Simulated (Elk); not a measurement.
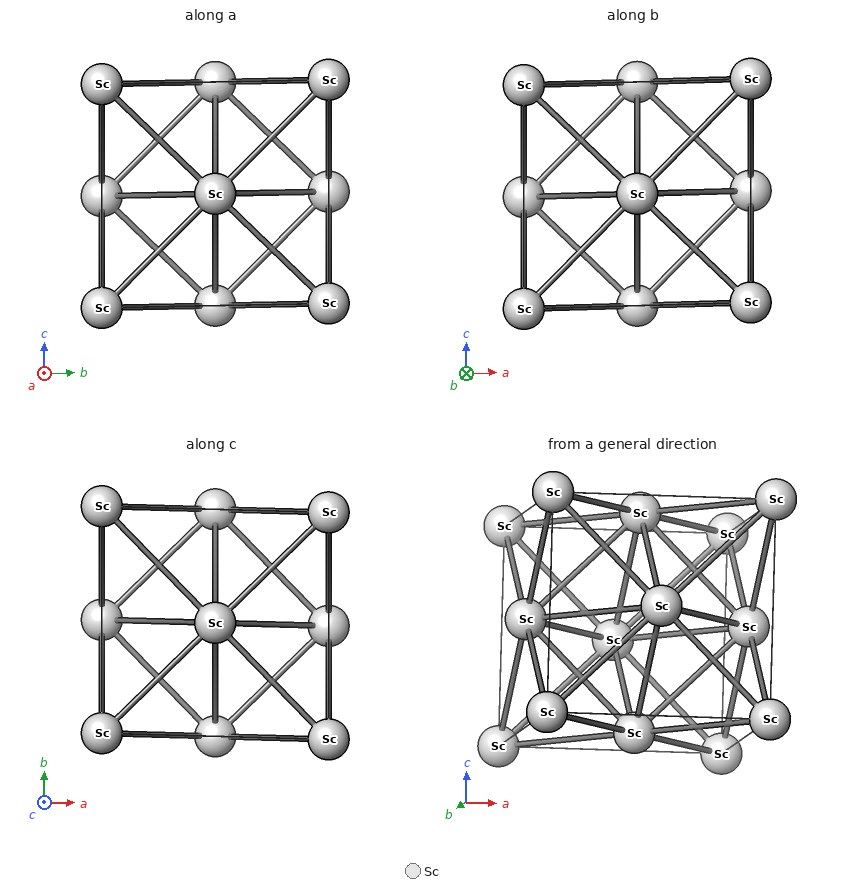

Ball-and-stick drawing of the structure, looking along the a axis, along the b axis, along the c axis and from a general direction. The parallelepiped is the drawn cell (a repeat of the simulation cell).

Unit-cell dimensions: a = 4.624 Å, b = 4.625 Å, c = 4.559 Å, α = 88.92°, β = 88.43°, γ = 91.53°.

Bonding distances used: Sc–Sc up to 3.59 Å (cut-off distances).

### What is the cell content?

4 (scandium), counting shared atoms by their share.

### Describe the connectivity.

The bonds build a three-dimensional framework.

### If the small displacements are ignored, what structure is it?

Strictly the space group is P-1 (No. 2, within 0.01 Å). It is a distorted form of a face-centred cubic structure, space group Fm-3m (No. 225) within 0.25 Å: face-centred cubic (Cu type).

Its origin is a structure listed in the Materials Project. Earlier steps of the study may have refined or changed the cell and positions. An electronic-structure calculation with Elk was run on it.

Run time: the Elk run behind this took 2.3 min of wall time on one thread (processor not recorded).
